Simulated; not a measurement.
System: MgO₂, space group R-3m (No. 166).

Structure:
```yaml
crystal:
  lattice:
    - [1.60476, 0.92651, 3.49398]
    - [-1.60476, 0.92651, 3.49398]
    - [0.00000, -1.85302, 3.49398]
  atoms:
    - { symbol: Mg, position: [0.00000, 0.00000, 0.00000] }
    - { symbol: O, position: [0.42879, 0.42879, 0.42879] }
    - { symbol: O, position: [0.57121, 0.57121, 0.57121] }
```

Displacement pattern for amplitude 1 (x, y, z for each atom, in the order of the cell):
| atom | x | y | z |
| --- | --- | --- | --- |
| Mg1 | 0.00 | 0.00 | 0.00 |
| O2 | 0.00 | 0.00 | 1.00 |
| O3 | 0.00 | 0.00 | −1.00 |

Computed with an electronic-structure code: a normal mode of the cell frozen into a crystal at growing amplitude, by plane-wave density functional theory with PAW datasets, free energies less that of the undisturbed cell, pressure positive in compression; scalar-relativistic. Level: PBEsol, no spin polarisation.

```csv
setting,value
wave cutoff,420 eV
k mesh,12×12×12
occupations,Gaussian
smearing width,0.05 eV
k shift,"(0, 0, 0) (mesh steps)"
start,as given
```

What does the calculation give for the energy change, force along the mode, pressure and gap on the k mesh against mode amplitude? The mode amplitude takes the values −0.200, −0.150, −0.100, −0.050, 0.000, 0.050, 0.100, 0.150, 0.175, 0.200 Å.

The energy rises on both sides of the starting structure, which is therefore the lowest of these points. The energy change is 1093.0 meV/cell at mode amplitude −0.200 Å and 4088.2 meV/cell at 0.200 Å; the lowest computed point is at mode amplitude 0.000 Å (0.0 meV/cell). The force along the mode falls from 7.7 eV/Å at mode amplitude −0.200 Å to −61.2 eV/Å at 0.200 Å, and changes sign near 0.005 Å. The pressure goes from 1.2 GPa at mode amplitude −0.200 Å to 46.0 GPa at 0.200 Å, not monotonically, with a low of −5.9 GPa at −0.050 Å, and changes sign near −0.183 Å and 0.055 Å. The gap on the k mesh stays open and runs from 0.093 eV at mode amplitude −0.200 Å to 1.705 eV at 0.200 Å, with its largest value, 2.967 eV, at 0.100 Å.

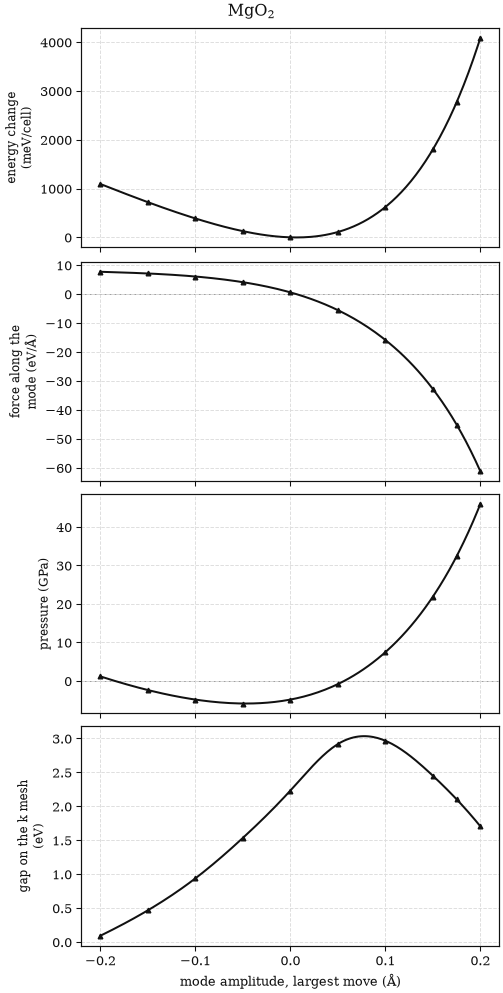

Note: reference crystal is not relaxed.

Run times: 10 of the runs behind this (PBEsol single point; inputs of 3 atoms) took 1.9 to 3.6 s of wall time each (median 2 s), on 1 to 2 threads of Intel Xeon Platinum 8259CL (Skylake/Cascade Lake) or Intel Xeon at 2.7 GHz. Launch command of the longest: `dft run input.yaml --threads 1 --pin off --max-ram 2560MiB --backend cpu --events-out ev --progress --plain --runs-dir out`. The hosts were shared, and the program was a development build.
